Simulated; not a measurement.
```xyz
5
Lattice="4.3743 0.0000 0.0000 -2.1871 3.7882 0.0000 0.0000 0.0000 7.6267" Properties=species:S:1:pos:R:3 pbc="T T T"
Ba    0.0000    0.0000    0.0000
Mg    2.1872    1.2627    2.8840
Mg    0.0000    2.5255    4.7427
P     2.1872    1.2627    5.5007
P     0.0000    2.5255    2.1259
```

Space group P-3m1. The cell comes from a database of computed structures, not from a measurement.

Method: DFT PBEsol, scalar-relativistic, plane waves, PAW.

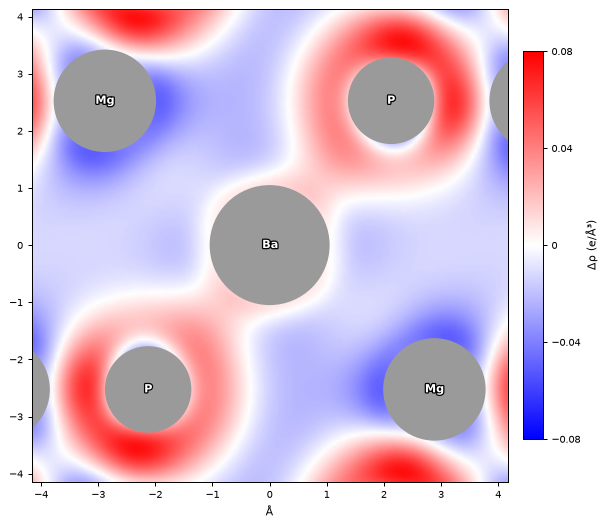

BaMg2P2. Deformation density (self-consistent density less superposed neutral spherical atoms): a map on the (110) plane of the conventional cell, with grey discs over the atomic cores. Cores are masked to 1.0 Å (Ba), 0.9 Å (Mg) and 0.8 Å (P).

The plotted fields are those of the smooth pseudo-waves, so they aren't physical inside the PAW spheres.

Read the map: where is density gained and where lost?

Answer. Mg–P (2.62 Å): Δρ is +0.05 e/Å³ at the midpoint.
Mg–Mg (3.14 Å): Δρ is −0.007 e/Å³ at the midpoint.
Ba–P (3.30 Å): Δρ is +0.02 e/Å³ at the midpoint.
Over the whole cell, outside the masked cores, the largest gain, 0.07 e/Å³, lies 1.1 Å from a phosphorus nucleus and 1.5 Å from a magnesium one, and the largest loss lies at the edge of the masked core of Mg.
The rearranged charge, half the integral of |Δρ|, is about 0.23 e an atom.
Bader charges: Ba +1.27, Mg +1.53 and P −2.17 e.

The run took 15 s on 2 threads of Intel(R) Xeon(R) 6975P-C (Granite Rapids) (shared host), peak memory 0.53 GiB.
